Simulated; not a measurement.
The calculation's input:

```
crystal:
  lattice:
    - [-2.5483170259, 4.4138145627, 0.0]
    - [-5.0966340518, 0.0, 0.0]
    - [-2.5483170259, 1.4712715209, 4.7072945667]
  atoms:
    - { symbol: Na, position: [0.5, 0.5, 0.5] }
    - { symbol: As, position: [0.0, 0.0, 0.0] }
    - { symbol: F, position: [0.20998772, 0.65186949, 0.21421453] }
    - { symbol: F, position: [0.92392826, 0.20998772, 0.21421453] }
    - { symbol: F, position: [0.65186949, 0.92392826, 0.21421453] }
    - { symbol: F, position: [0.79001228, 0.34813051, 0.78578547] }
    - { symbol: F, position: [0.07607174, 0.79001228, 0.78578547] }
    - { symbol: F, position: [0.34813051, 0.07607174, 0.78578547] }
basis:
  ecutwfc: 420
  fft_grid_basis: typed
kpoints:
  mp_grid: { grid: [9, 9, 8] }
hamiltonian:
  xc: pbe
  pseudopotentials: { kind: paw }
scf:
  occupations: { method: gaussian, width: 0.05 }
output:
  forces: true
  stress: true
  eigenvalues: true
  bader: true
  write_density: true
  volumetric_format: npy
  elf: true
```

Command:

```sh
dft run input.yaml --threads 1 --pin off --max-ram 3072MiB --backend cpu --events-out ev --progress --plain --runs-dir out
```

The picture shows the conventional cell (a = 5.10 Å, b = 5.10 Å, c = 14.12 Å, α = 90.00°, β = 90.00°, γ = 120.00°).

Space group R-3; not relaxed (largest force 0.5 eV/Å); the calculation finds a residual pressure of about 5 GPa at this fixed cell. The cell comes from a database of computed structures, not from a measurement.

These are results of DFT PBE, scalar-relativistic, plane waves, PAW, not measurements.

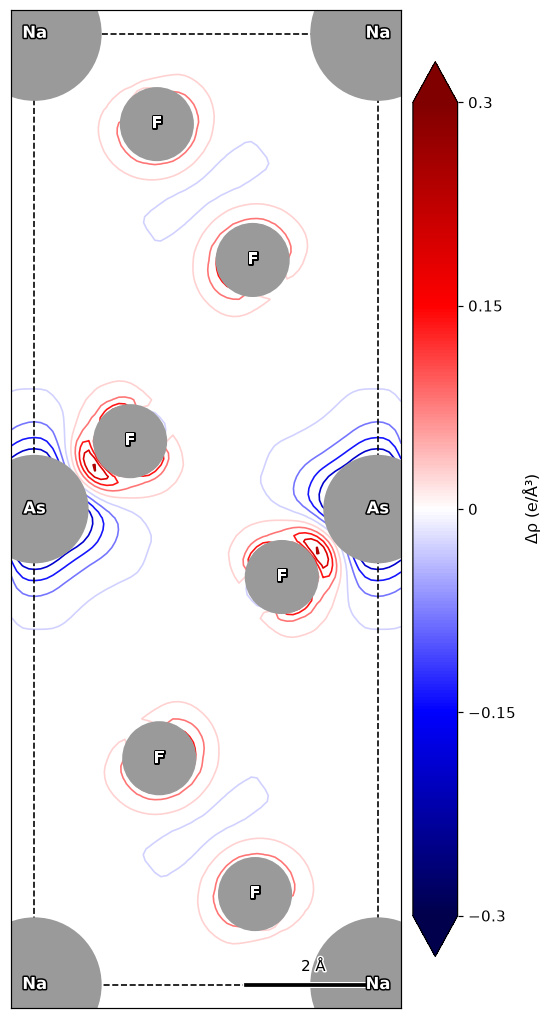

NaAsF6. Bonding charge density, ρ(crystal) − Σ ρ(neutral atoms): a map on the (010) plane of the conventional cell, with grey discs over the atomic cores. Cores are masked to 1.0 Å (Na), 0.8 Å (As) and 0.6 Å (F).

The plotted fields are those of the smooth pseudo-waves, so they aren't physical inside the PAW spheres.

> What does the deformation density say about the bonding?

As–F (1.74 Å): Δρ is +0.08 e/Å³ at the midpoint, with a peak of 0.26 e/Å³ 0.7 Å from F: bond charge of a polar bond.
F–Na (2.28 Å): Δρ is about zero at the midpoint (close to a masked core, so read it with care).
Over the whole cell, outside the masked cores, the largest gain, 0.26 e/Å³, lies 0.6 Å from a fluorine nucleus and 1.1 Å from an arsenic one, and the largest loss lies at the edge of the masked core of As.
In all about 0.21 e an atom is rearranged against the free atoms.
Bader charges: Na +0.91, As +3.15 and F −0.68 e.

> Does the calculation give a gap?

It is gapped, with a Kohn–Sham gap of 5.7 eV at the computed k-points.

Run time: the run behind this (8 atoms in its input) needed 4.4 min on one thread of Arm Neoverse N1. The host was shared with other jobs. The program was a development build.
